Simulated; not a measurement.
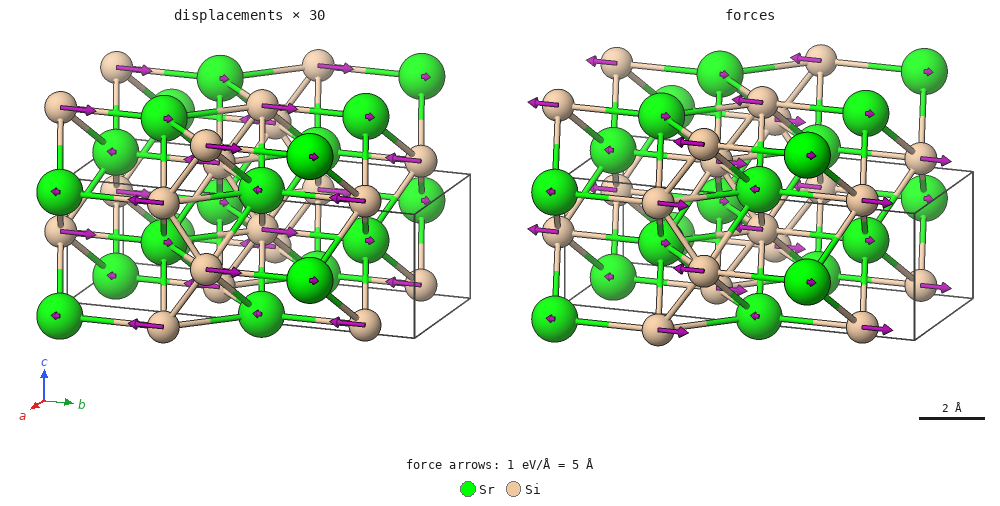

Left: a symmetric starting cell of SrSi (made from another compound by putting Sr in place of Ba), with purple arrows for the displacements applied to it (without the part that the change of the cell carries along). Right: the displaced structure with the computed forces. Besides, the cell is strained by +4.6 % along a, +2.4 % along c, +0.7 % along b (volume +7.8 %). Style: ball-and-stick. Shown: the conventional cell (2 times the calculation's cell), repeated 2 × 1 × 2 with one cell outlined, slightly off an axis. Lengths and directions refer to the drawn axes.

All numbers below come from an electronic-structure code, DFT PBE, scalar-relativistic, plane waves, PAW. Settings: plane-wave cutoff 420 eV; k-point mesh 10 × 10 × 10; occupations gaussian; smearing width 0.1 eV; no spin polarisation.

Q: Where do the forces point?

A: Atoms are displaced by up to 0.04 Å (root mean square over those that move 0.03 Å) relative to the cell. No relaxation follows. The starting cell wasn't computed here and needn't be at equilibrium, so pressure and forces aren't due to the change alone. Near-neighbour distances before and after: Si–Sr 3.354 → 3.466 Å, Si–Sr 3.260 → 3.360 Å, Si–Si 2.447 → 2.539 Å, Si–Sr 3.424 → 3.420 Å. The space group stays Cmcm (No. 63). The pressure is −2.9 GPa (not all of it need come from the change, since the unchanged cell can be under pressure at this level too). The principal stresses (compression positive) are −2.0 GPa along c, −2.6 GPa along b, −4.1 GPa along a. The largest forces, 0.21 eV/Å, act on 2 Si atoms of the calculation's cell. The forces mostly point back along the displacements (cosine −0.85).

Run time: the PBE single point behind this (4 atoms in its input) took 10 s on one thread of Intel Xeon 6975P-C (Granite Rapids), with a peak memory of 0.61 GiB. Launch command: `dft run input.yaml --threads 1 --pin off --max-ram 2560MiB --backend cpu --events-out ev --progress --plain --runs-dir out`. The host was shared, so the time is rough. The program was a development build.
